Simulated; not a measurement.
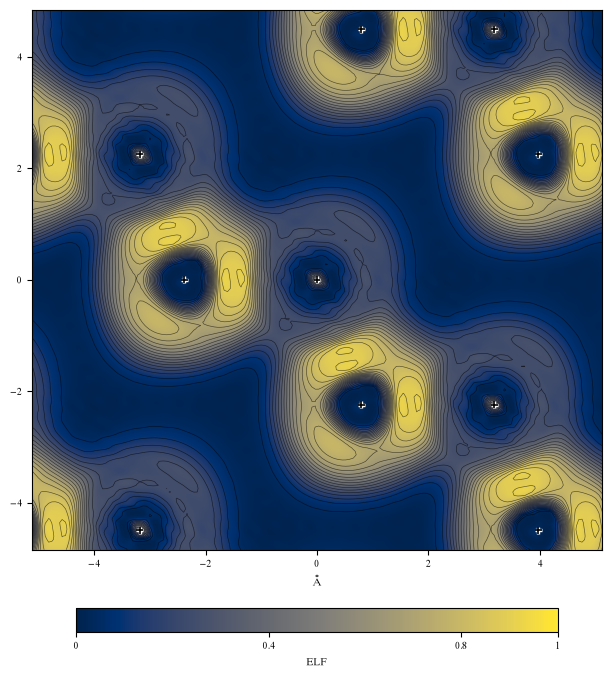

The ELF on a plane through atoms (crosses mark nuclei in the plane).

All numbers below come from DFT PBE, scalar-relativistic, plane waves, PAW.

Candidates:
A. GaP, a = 9.54 Å, b = 9.54 Å, c = 9.54 Å, α = 109.47°, β = 109.47°, γ = 109.47°. Space group F-43m; a cell that goes back to a database of computed crystals (as listed there, or changed since), not necessarily the ambient phase.
B. MgGa$_{15}$P$_{16}$ (cell charge −1, with a compensating background) (cell with a defect), a = 9.54 Å, b = 9.54 Å, c = 9.54 Å, α = 109.47°, β = 109.47°, γ = 109.47°. 
C. SnS$_{2}$, a = 3.70 Å, b = 3.70 Å, c = 13.97 Å, α = 90.00°, β = 90.00°, γ = 120.00°. Space group P6₃mc; a cell that goes back to a database of computed crystals (as listed there, or changed since), not necessarily the ambient phase.

Which candidate gave the map?

Candidate A: GaP on the (010) plane of the calculation cell, which holds Ga and P. Ga–P (2.38 Å): the ELF peaks at about 0.95 in the valence shell of P, 0.7 Å from its nucleus, and is about 0.75 at the midpoint.

Run times: 3 timed runs behind this (inputs of 6 to 32 atoms) needed 37 s to 3 min of wall time each, on 1 to 4 threads of AMD EPYC 7R43 (Zen 3) or Intel Xeon at 2.5 GHz (Skylake/Cascade Lake). The hosts were shared, so the times are rough. The program was a development build.
